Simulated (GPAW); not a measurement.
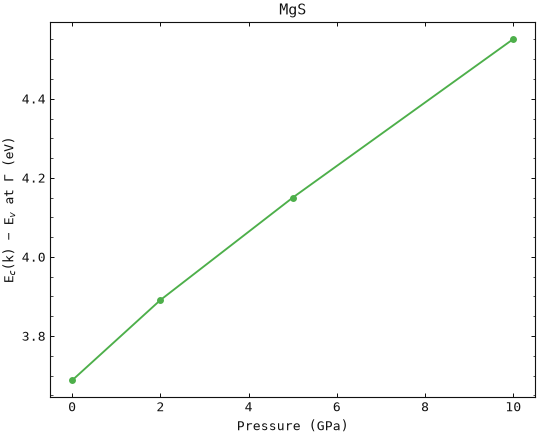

Lowest conduction level at Γ, counted from the valence-band top at Γ.

System: rocksalt MgS, space group Fm-3m, 2 atoms in the primitive cell. Cell and atoms are relaxed at each pressure; at 0 GPa, cubic a = 5.183 Å. GPAW; PBEsol, PAW data sets generated in the run's folder for this functional, no spin polarisation, no spin-orbit coupling, 9×9×9 k mesh, 800 eV cutoff.

### How does this level move from 0 GPa to 10 GPa?

Γ rises by 0.86 eV.

### What is the pressure coefficient?

A straight line through the points has a slope of +85 at Γ (meV per GPa).

The values:
| pressure | Γ (eV) | volume (Å³/atom) |
| --- | --- | --- |
| 0 GPa | 3.69 | 17.40 |
| 2 GPa | 3.89 | 16.97 |
| 5 GPa | 4.15 | 16.45 |
| 10 GPa | 4.55 | 15.71 |

The smallest gap over all k points computed is 2.87, 2.92, 2.98 and 3.07 eV in turn; it lies up to 1.48 eV under the lowest value plotted. Later steps reuse the first step's grids. LDA, GGA and most meta-GGA functionals understate gaps. A mesh with an odd division misses points of the zone boundary, where a smaller gap can lie.

Timing: 4 timed runs behind this (PBEsol cell relaxation; inputs of 2 atoms) took 24 to 34 s of wall time each, on one thread of Intel Xeon 6975P-C (Granite Rapids). The hosts were shared with other jobs, which can slow a run.
